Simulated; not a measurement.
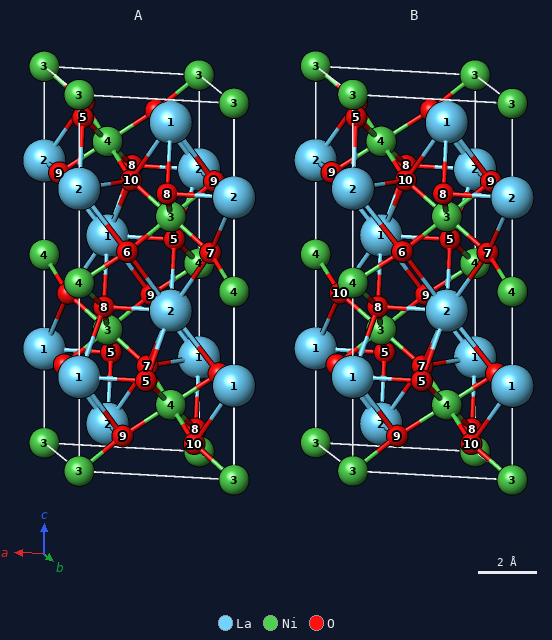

Two geometries of solid LaNiO₃ (built on the LaNiO3-type type): one is the relaxed structure, the other was perturbed away from it. A ball-and-stick model of the conventional cell (3 times the calculation's cell), seen from a free direction. Lengths and directions refer to the drawn axes.

The calculation used DFT PBE+U, scalar-relativistic, plane waves, PAW. (plane-wave cutoff 420 eV; k-point mesh 6 × 6 × 6; occupations gaussian; smearing width 0.05 eV; U Ni 6.2 eV; collinear spin)

Which one is perturbed?

Answer. Structure B is the perturbed one. The cell is strained by +3.0 % along a and none across it (volume +3.0 %), the atoms keeping their fractional coordinates. No relaxation follows. Near-neighbour distances before and after: La–O 2.419 → 2.437 to 2.492 Å, Ni–O 1.992 → 1.994 to 2.030 Å, La–O 2.756 → 2.758 to 2.784 Å. The space group (tolerance 0.01 Å) goes from R-3c (No. 167) to C2/c (No. 15). It costs 8.4 meV per atom. Pressure: 0.0 GPa before, −4.3 GPa after. The principal stresses (compression positive) are −2.5 GPa along [1 2 2], −3.2 GPa in a general direction near [1 2 0], −7.1 GPa along a. The largest forces, 0.21 eV/Å, act on O5 and O8; on O5 it points along +a. The absolute magnetisation per cell goes from 3.84 to 4.01 μB (net moment 2.00 and 2.00 μB).

Wall time of the runs with 10 atoms in the input: PBE+U single point, 46 s; PBE+U fixed-volume relaxation, 52 s. They ran on 4 threads of AMD EPYC 7R43 (Zen 3). Launch command: `dft run input.yaml --threads 4 --pin off --max-ram 8192MiB --backend cpu --events-out ev --progress --plain --runs-dir out`. Each time covers all that its run computed. The hosts were shared, so the times are rough. The program was a development build.
